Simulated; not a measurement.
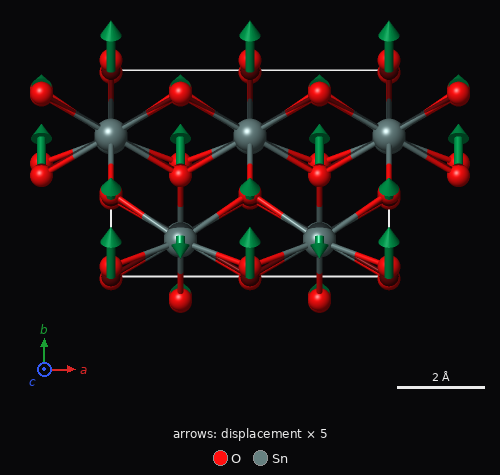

This is a relaxation of a slab of composition SnO₂ (cut from the P4_2/mnm phase). The starting structure is drawn faded, the final one solid; green arrows show the displacements, 5 times their true length.

The picture is a ball-and-stick view of the 2 × 1 repeat of the cell, outlined in the plane, without the vacuum (origin shifted), seen along the c axis.

Case: (1 0 0) slab, atoms relaxed. The slab is the (1 0 0) face of SnO2.

Theory: DFT PBEsol, scalar-relativistic, plane waves, PAW.

The input:
```yaml
crystal:
  lattice:
    - [3.2120684193, 0.0, 0.0]
    - [0.0, 4.7689689522, 0.0]
    - [0.0, 0.0, 28.7701450485]
  atoms:
    - { symbol: O, position: [0.0, 0.3062765048, 0.2606869026] }
    - { symbol: Sn, position: [0.5, 0.5, 0.2927987092] }
    - { symbol: O, position: [0.0, 0.6937234952, 0.3249105158] }
    - { symbol: O, position: [0.5, 0.1937234952, 0.3435674189] }
    - { symbol: Sn, position: [0.0, 0.0, 0.3756792255] }
    - { symbol: O, position: [0.5, 0.8062765048, 0.4077910321] }
    - { symbol: O, position: [0.0, 0.3062765048, 0.4264479352] }
    - { symbol: Sn, position: [0.5, 0.5, 0.4585597418] }
    - { symbol: O, position: [0.0, 0.6937234952, 0.4906715485] }
    - { symbol: O, position: [0.5, 0.1937234952, 0.5093284515] }
    - { symbol: Sn, position: [0.0, 0.0, 0.5414402582] }
    - { symbol: O, position: [0.5, 0.8062765048, 0.5735520648] }
    - { symbol: O, position: [0.0, 0.3062765048, 0.5922089679] }
    - { symbol: Sn, position: [0.5, 0.5, 0.6243207745] }
    - { symbol: O, position: [0.0, 0.6937234952, 0.6564325811] }
    - { symbol: O, position: [0.5, 0.1937234952, 0.6750894842] }
    - { symbol: Sn, position: [0.0, 0.0, 0.7072012908] }
    - { symbol: O, position: [0.5, 0.8062765048, 0.7393130974] }
basis:
  ecutwfc: 420
kpoints:
  mp_grid: { grid: [8, 6, 1] }
hamiltonian:
  xc: pbesol
scf:
  occupations: { method: gaussian, width: 0.05 }
output:
  forces: true
  eigenvalues: true
  write_density: true
  write_potential: true
  elf: true
  volumetric_format: npy
relax:
  adjacent_minimum: "off"
  f_tol: 0.02
  max_steps: 60
efield:
  axis: 3
  dipole_correction: true
  ramp_width: 0.04
```

Command:
```bash
dft run input.yaml --threads 2 --pin off --max-ram 5120MiB --backend cpu --events-out ev --progress --plain --runs-dir out
```

Question: Which element moves most?

Answer: Oxygen: up to 0.28 Å, against 0.10 Å for tin.

Question: Describe the change and its energy.

Answer: The largest moves relative to the structure's centre, 0.28 Å, are those of O1 and O18. O1 goes at 56° to the normal (−c side). By element the largest moves are O 0.28 Å, Sn 0.10 Å. The lattice vectors keep their values. Near-neighbour distances that change, for instance: O16–Sn17 2.070 → 2.134 Å, O1–Sn2 2.070 → 2.009 Å, O15–Sn17 2.066 → 2.031 Å, O3–Sn5 2.066 → 2.045 Å. Among the angles between lasting bonds that change: O1–Sn2–O3 180.0° → 164.9°, O1–Sn2–O4 90.0° → 101.2°, Sn2–O1–Sn2 101.7° → 106.2°. Over 4 geometry steps the energy falls by 0.555 eV per cell of the calculation. The largest force component goes from 2.3 to 0.016 eV/Å. Cost: 3.4 min on 2 threads of Intel(R) Xeon(R) Platinum 8488C (Sapphire Rapids), with other jobs on the host, peak memory 1.2 GiB.
